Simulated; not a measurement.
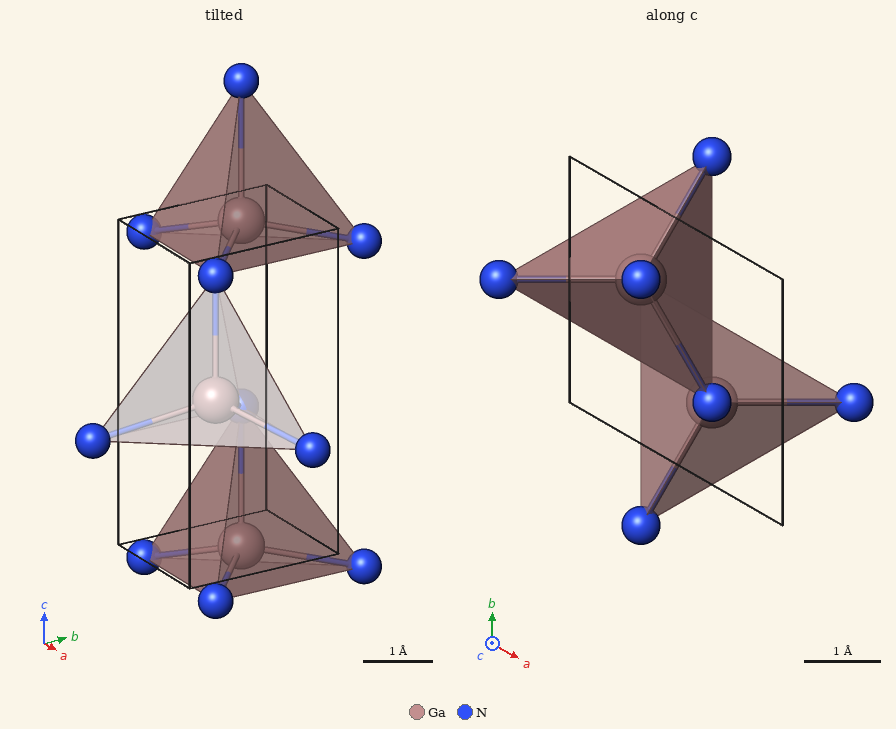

The figure gives a polyhedral picture of the atoms, viewed slightly off an axis and along the c axis. One conventional unit cell is outlined, and atoms on its boundary appear in each equivalent place. A few atoms beyond the faces are included.

GaN, space group P3m1 (No. 156), a = 3.27 Å, b = 3.27 Å, c = 4.84 Å, α = 90.00°, β = 90.00°, γ = 120.00°.

All computed values are from the program, DFT PBE, scalar-relativistic, plane waves, PAW. Settings: wavefunction cutoff 420 eV, 12×12×6 k-mesh, Gaussian smearing of 0.02 eV, no spin polarisation.

> How large a gap does the method give, if there is one?

A semiconductor at this level, with a gap of 1.72 eV on the k-mesh (the true edges may lie between mesh points, so the gap can be somewhat smaller).

> Give the pressure and its sign.

The computed pressure is 10.5 GPa (compressed: it would expand). The stress isn't hydrostatic: its largest component is 24.3 GPa in size.

The initial geometry was a structure as deposited in the Crystallography Open Database. The cell was then strained or its atoms displaced on purpose. It was run through an electronic-structure code as a DFT input.

At this level of theory the cell isn't at rest (compressed, at 11 GPa and forces up to 1.9 eV/Å), so its distances can differ from those at equilibrium, the more so the softer the solid.

Cost: the PBE single point behind this (4 atoms in its input) took 15 s of wall time on one thread (processor not recorded). The command was `dft run input.yaml --threads 1 --pin off --max-ram 1331MiB --backend cpu --events-out ev --progress --plain --runs-dir out`. The program was a development build.
